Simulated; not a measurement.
A series of calculations on ZnS and related structures

### Relaxation

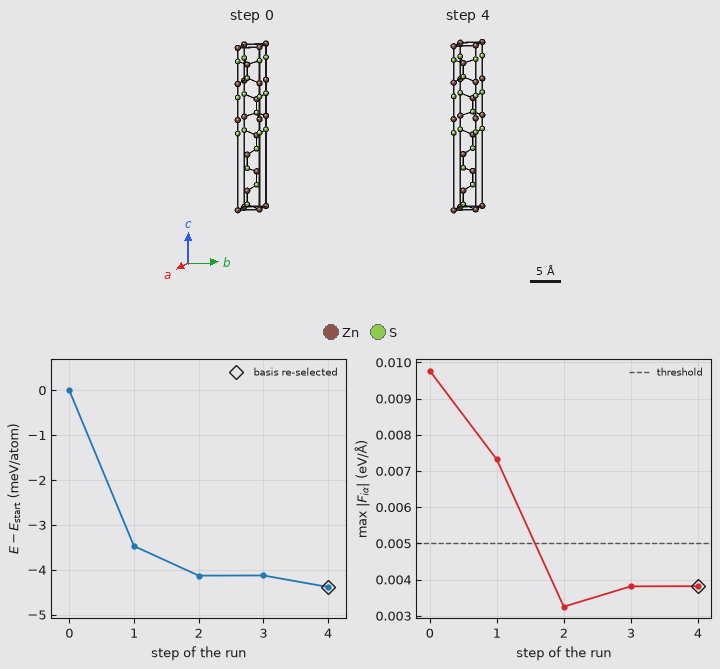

First and last geometry of a relaxation of a crystal of ZnS (set up in R3m), with the history of the run. Style: ball-and-stick. Shown: the conventional cell (3 times the calculation's cell), slightly off an axis. Lengths and directions refer to the drawn axes.

These are results of an electronic-structure code, DFT PBE, scalar-relativistic, plane waves, PAW, not measurements.

Input
```yaml
crystal:
  lattice:
    - [1.9030712007, 1.09873867, 9.3519478348]
    - [-1.9030712007, 1.09873867, 9.3519478348]
    - [0.0, -2.19747734, 9.3519478348]
  atoms:
    - { symbol: Zn, position: [0.99997114, 0.99997114, 0.99997114] }
    - { symbol: Zn, position: [0.22226941, 0.22226941, 0.22226941] }
    - { symbol: Zn, position: [0.44461344, 0.44461344, 0.44461344] }
    - { symbol: S, position: [0.08326717, 0.08326717, 0.08326717] }
    - { symbol: S, position: [0.5278423, 0.5278423, 0.5278423] }
    - { symbol: S, position: [0.30536254, 0.30536254, 0.30536254] }
basis:
  ecutwfc: 420
kpoints:
  mp_grid: { grid: [12, 12, 12] }
hamiltonian:
  xc: pbe
scf:
  occupations: { method: gaussian, width: 0.02 }
output:
  forces: true
  stress: true
  eigenvalues: true
relax:
  adjacent_minimum: "off"
  f_tol: 0.005
  max_steps: 80
  cell: { stress_tol: 0.05 }
```

Run as
```bash
dft run input.yaml --threads 4 --pin off --max-ram 10240MiB --backend cpu --events-out ev --progress --plain --runs-dir out
```

**Read the history and describe the run.**

It converged. The atoms keep their places relative to the cell (all moves are under 0.005 Å). Cell: a = b 3.806 → 3.846 Å (+1.1 %), c 28.056 → 28.348 Å (+1.0 %). Volume +3.2 %. Near-neighbour distances that change, for instance: Zn1–S4 2.337 → 2.362 Å, Zn1–S6 2.333 → 2.357 Å. The space group stays R3m (No. 160). Over 3 accepted moves (4 points after the start) the energy falls by 4.4 meV per atom. Largest force component: 0.0098 eV/Å at the start, 0.0038 eV/Å at the end. Pressure: 2.32 GPa at the start and 0.00 GPa at the end. At 1 point the geometry stayed and the basis and grid were re-selected for the new cell (energy shift of 0.3 meV per atom at most each time).

### Relaxation

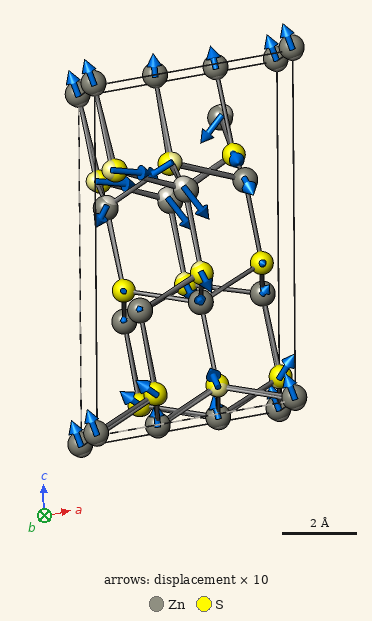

A relaxation of a defect cell of composition Zn10S9. The starting structure is drawn faded, the final one solid; blue arrows show the displacements, magnified 10 times.

A ball-and-stick model of the cell of the calculation, reduced to other axes, seen from a free direction. Lengths and directions refer to the drawn axes.

Case: Zn interstitial, charge +0, atoms relaxed.

Level of theory: DFT PBE, scalar-relativistic, plane waves, PAW. Settings: plane-wave cutoff 420 eV; k-point mesh 2 × 2 × 2; occupations gaussian; smearing width 0.02 eV; no spin polarisation; atoms relaxed in a fixed cell; force threshold 0.02 eV/Å; at most 60 steps.

Q: What did the optimiser do to the structure, and how much energy did it gain?

A: Over 5 geometry steps the energy falls by 0.351 eV per cell of the calculation. The largest force component goes from 1.1 to 0.003 eV/Å. The atom that moves furthest is an S atom (0.13 Å roughly along +a). By element the largest moves are S 0.13 Å, Zn 0.12 Å. The lattice vectors keep their values. Some distances before and after: S–Zn 2.915 → 3.101 Å, S–Zn 2.456 → 2.605 Å, S–Zn 2.362 → 2.473 Å, S–Zn 2.508 → 2.592 Å. Among the angles between lasting bonds that change: Zn–S–Zn 109.3° → 102.7°, S–Zn–S 109.3° → 115.1°, Zn–S–Zn 109.6° → 115.2°. Cost: 36 s on 4 threads of Arm Neoverse V1, with other jobs on the host, peak memory 1.2 GiB.

Limits of the set-up: the periodic images lie only 6.7 Å apart, so the values are limited by the cell's size.

### Path

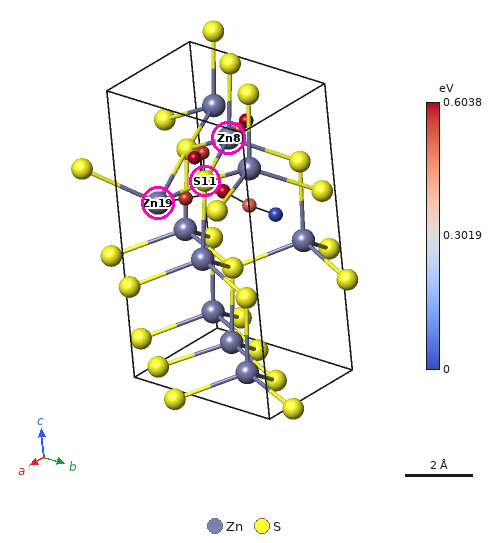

NEB run on a defect cell of composition Zn10S9 (19 atoms in the cell). Images are numbered from 0 (start) to 4 (end). The start is drawn whole; smaller spheres mark the moving atoms (Zn, S) in the later images, joined by lines and coloured by the energy of the image relative to the start. Style: ball-and-stick. Shown: the reduced simulation cell (origin moved), slightly off an axis. The atoms that move most are ringed. Lengths and directions refer to the drawn axes. Bonds to atoms that aren't drawn are left out.

Level of theory: DFT PBE, scalar-relativistic, plane waves, PAW. Set-up: plane-wave cutoff 420 eV; k-point mesh 2 × 2 × 2; Gaussian smearing 0.02 eV; 3 movable images; climbing image.

Q: What moves, how far, and at what cost in energy?

A: A Zn atom travels furthest, 3.85 Å from end to end, along [−1 2 0], on a path that bends up to 0.55 Å away from the straight line. At the highest image its nearest neighbour (Zn) is 2.34 Å away, against 2.57 Å at the start, and the surrounding atoms stand up to 1.32 Å off the mean of their end positions. The barrier is about 0.60 eV in both directions, with image 2 at the top; the ends have the same energy. The band converged in 36 iterations, with a climbing image at the top.

Limits of the set-up: the periodic images lie only 6.7 Å apart, so the values are limited by the cell's size.
